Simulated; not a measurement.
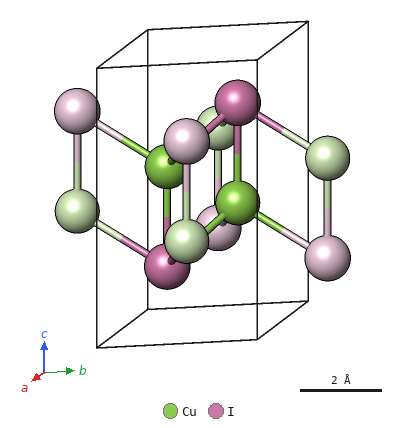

Ball-and-stick representation of a periodic structure, projected slightly off an axis. The conventional unit cell is drawn as a box. The first bonded neighbours in the surrounding cells are also shown, in fainter colours.

CuI, space group P-3m1 (No. 164), a = 4.095 Å, b = 4.095 Å, c = 7.210 Å, α = 90.00°, β = 90.00°, γ = 120.00°. It derives from a structure listed in the Materials Project. Earlier steps of the study may have refined or changed the cell and positions. It was run through an electronic-structure code as a DFT input.

This one geometry was computed with an electronic-structure code (DFT, plane waves, PAW) at six levels of theory: PBE0, PBE with spin-orbit coupling, r2SCAN, HSE06, LDA and PBE.

Which level gives the highest pressure at this volume, and what does that say about its equilibrium volume?

Answer. Highest: PBE0 (2.2 GPa), PBE with spin-orbit coupling (2.3 GPa), HSE06 (2.3 GPa) and PBE (2.2 GPa), which points to the largest equilibrium volume. Lowest, with the smallest volume: LDA (-3.1 GPa). Levels within 0.5 GPa of each other can't be told apart.

How does the band gap change with the level of theory?

Answer. PBE with spin-orbit coupling: a gap of 1.42 eV, direct; LDA: a gap of 1.47 eV, direct; PBE: a gap of 1.66 eV, direct; r2SCAN: a gap of 2.14 eV, direct; HSE06: a gap of 2.94 eV, direct; PBE0: a gap of 3.62 eV, direct.

Collect the results in a table.

Answer.
| level | cutoff (eV) | k-mesh of the run's cell | gap (eV) | pressure (GPa) |
| --- | --- | --- | --- | --- |
| PBE0 | 420 | 6×6×4 | 3.62 | 2.2 |
| PBE with spin-orbit coupling | 420 | 12×12×4 | 1.42 | 2.3 |
| r2SCAN | 500 | 12×12×4 | 2.14 | 1.0 |
| HSE06 | 420 | 6×6×4 | 2.94 | 2.3 |
| LDA | 420 | 12×12×4 | 1.47 | -3.1 |
| PBE | 420 | 12×12×4 | 1.66 | 2.2 |

Gaps are taken on the k-mesh, the band path or extra points of each run.

Time and hardware: 6 timed runs behind this (inputs of 4 atoms) took 19 s to 11 min of wall time each (median 89 s), on 2 threads of Intel Xeon Platinum 8259CL (Skylake/Cascade Lake). Of these: LDA single point, 19 s; PBE band structure, 25 s; r2SCAN single point, 41 s; HSE06 single point, 9.1 min; PBE0 single point, 11 min. Launch command: `dft run input.yaml --threads 2 --pin off --max-ram 2211MiB --backend cpu --events-out ev --progress --plain --runs-dir out`. Each time covers all that its run computed. The hosts were shared, and the program was a development build.
